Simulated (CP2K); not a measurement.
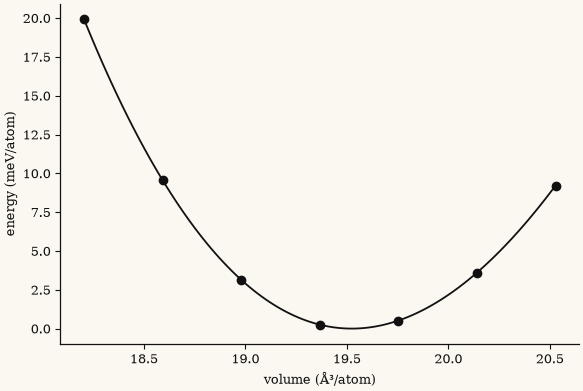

Plotted: energy against volume for GaAs, space group Imm2 (No. 44).

The given structure:
```
CELL_PARAMETERS angstrom
3.90785 0.00000 0.00000
-2.77950 2.74695 0.00000
-0.36327 -1.45600 3.60824
ATOMIC_POSITIONS crystal
As 0.95242 0.95242 0.00000
Ga 0.60206 0.10206 0.50000
```

Method: DFT in Gaussian orbitals with a plane-wave density, no spin polarisation; energies at scaled volumes of the given cell, shape and fractions fixed, counted from the fit's minimum, third-order Birch-Murnaghan fit (CP2K 2026.2). Level: PBE.

- k mesh: 10×10×10
- occupations: Fermi–Dirac
- smearing width: 0.05 eV
- potentials: GTH PBE with UZH TZVP basis
- density cutoff: 6123 eV
- program settings: ngrids 4, basis sets As TZVP-MOLOPT-PBE-GTH-q5, basis sets Ga TZVP-MOLOPT-PBE-GTH-q13, cutoff ry 450 Ry, rel cutoff ry 60 Ry

From this curve and the settings, what does the calculation give for the pressure at the same points?

The pressure falls from 5.17 GPa at volume 18.20 Å³/atom to −2.80 GPa at 20.53 Å³/atom, and changes sign near 19.53 Å³/atom.

| volume (Å³/atom) | pressure (GPa) |
| --- | --- |
| 18.20 | 5.17 |
| 18.59 | 3.44 |
| 18.98 | 1.90 |
| 19.37 | 0.52 |
| 19.75 | −0.72 |
| 20.14 | −1.82 |
| 20.53 | −2.80 |

Limits of the calculation: the atomic fractions, and in a volume scan the shape, are frozen while scaling, which makes layered, chain and framework solids too stiff.

Timing: the PBE equation of state behind this (2 atoms in its input) took 7.4 min of wall time on one thread of Arm Neoverse V2. The host was shared with other jobs.
